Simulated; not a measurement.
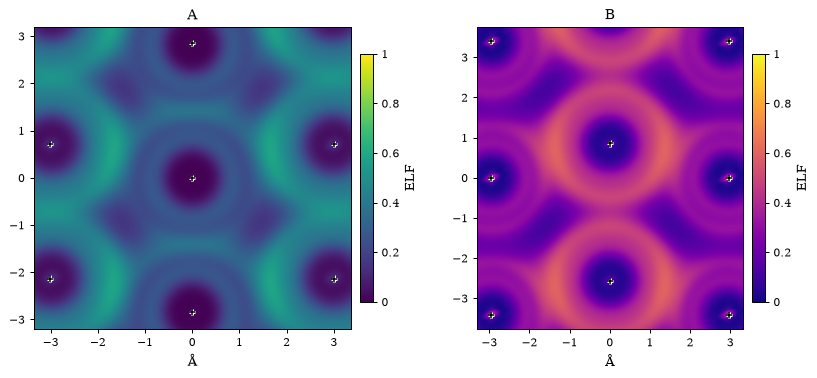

The electron localisation function of 2 systems, each on a plane through atoms (crosses mark nuclei in the plane).

Theory: DFT PBE, scalar-relativistic, plane waves, PAW.

System 1: GaSb, the (010) plane of the conventional cell. Space group I-4m2; a cell that goes back to a database of computed crystals (as listed there, or changed since), not necessarily the ambient phase; computed pressure about −7 GPa in this cell; PAW files of the earlier set (soft_1).

System 2: InSb, the (010) plane of the conventional cell. Space group I-4m2; a cell that goes back to a database of computed crystals (as listed there, or changed since), not necessarily the ambient phase; computed pressure about 7 GPa in this cell; PAW files of the earlier set (soft_1).

```xyz
4
Lattice="6.0149 0.0000 0.0000 0.0000 -6.0149 0.0000 0.0000 0.0000 -2.8472" Properties=species:S:1:pos:R:3 pbc="T T T"
In    0.0000   -3.0074   -0.7118
In    3.0074    0.0000   -2.1354
Sb    3.0074   -3.0074   -1.4236
Sb    0.0000    0.0000    0.0000
```

Which map belongs to which system?

Panel A is system 2, InSb: the plane holds In and Sb. Sb–Sb (2.85 Å): the ELF reaches about 0.50 near the midpoint. Panel B is system 1, GaSb: the plane holds Ga and Sb. Ga–Sb (3.08 Å): the ELF is about 0.55 at the midpoint.

Time and hardware: of two timed runs behind this (PBE single point; inputs of 2 atoms), the shorter took 18 s of wall time and the longer 21 s, on one thread of Intel Xeon 6975P-C (Granite Rapids). Launch command: `dft run input.yaml --threads 1 --pin off --max-ram 2048MiB --backend cpu --events-out ev --progress --plain --runs-dir out`. The hosts were shared with other jobs. The program was a development build.
